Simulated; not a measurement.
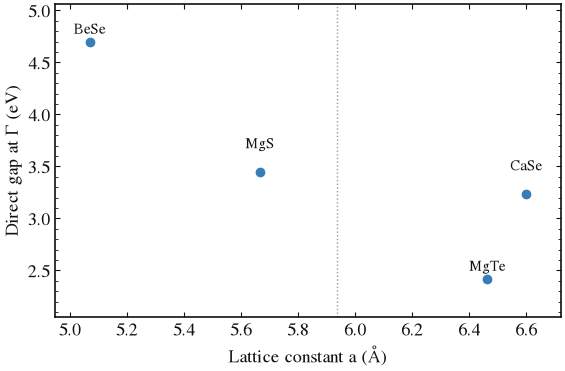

Direct gap at Γ, for five zincblende crystals against the lattice constant, each in its database cell. All by LAPW with PBE, without spin-orbit coupling, no moments; potentials: all-electron LAPW.

| compound | a (Å) | k mesh | Γ (eV) | smallest gap found (eV) |
| --- | --- | --- | --- | --- |
| BeSe | 5.070 | 9×9×9 | 4.70 | 2.62 |
| MgS | 5.666 | 8×8×8 | 3.45 | 3.45 |
| MgTe | 6.464 | 7×7×7 | 2.42 | 2.42 |
| CaSe | 6.600 | 7×7×7 | 3.23 | 3.15 |

Question: MgSe (a = 5.938 Å, dotted line) is left out. Estimate its value at Γ.

Answer: A straight line through the other values at Γ gives 3.46 eV. The run gives 2.66 eV at Γ, so the line misses by 0.80 eV: a straight line in the lattice constant doesn't capture this level.

Question: Does the value at Γ follow the lattice constant?

Answer: Loosely: it tends to fall by about 1.1 eV per Å (correlation −0.80). That rests on BeSe alone: without it the correlation is −0.34. More than one element changes from compound to compound, so size isn't the only cause. The lowest value is 2.42 eV (MgTe) and the highest 4.70 eV (BeSe).

LDA, GGA and most meta-GGA functionals understate gaps. Spin-orbit coupling is left out, which matters for Te and Se. The usual form of MgS is rocksalt. The usual form of MgSe is rocksalt. The usual form of MgTe is wurtzite or NiAs-type. The usual form of CaSe is rocksalt. The cells are as the databases list them, so they lie at different pressures for this functional. In BeSe and CaSe the smallest gap is indirect or lies off these points.

Run times: 5 timed runs behind this (PBE single point; inputs of 2 atoms) took 3 to 9.8 s of wall time each (median 6 s), on one thread of various AMD EPYC, Arm Neoverse and Intel Xeon processors. Launch command: `dft run input.yaml --threads 1 --pin off --max-ram 3072MiB --backend cpu --events-out ev --progress --plain --runs-dir out`. The hosts were shared, so the times are rough. The program was a development build.
